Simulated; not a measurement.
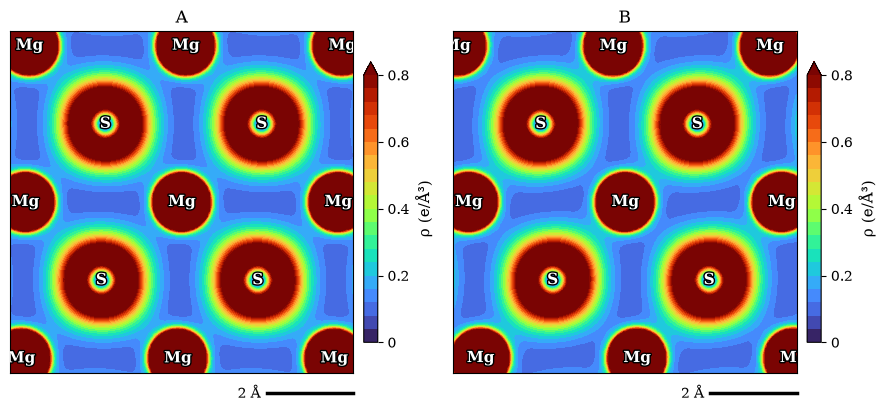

MgS. The valence pseudo-density of two cells that differ in size and shape, on the (011) plane of each (indices in the axes of the calculation cell), at one length scale and on one colour scale: B has 17.6 Å³ an atom and A 16.7.

Space group I4/mmm.

These are results of DFT PBEsol, scalar-relativistic, plane waves, PAW, not measurements.

Core electrons are frozen (PAW), and the valence fields are smoothed inside the atomic spheres.

### What changes from the larger cell to the smaller?

From the larger cell to the smaller, the shortest Mg–S contact goes from 2.47 to 2.54 Å, and the density at its midpoint from 0.34 to 0.3 e/Å³; the pressure goes from 0.2 to 3.4 GPa; the Kohn–Sham gap goes from 2.4 eV to 2.7 eV.

Run times: of two timed runs behind this (PBEsol single point; inputs of 2 atoms), the shorter took 3 s of wall time and the longer 3.3 s, on one thread of Arm Neoverse N1. The hosts were shared, so the times are rough. The program was a development build.
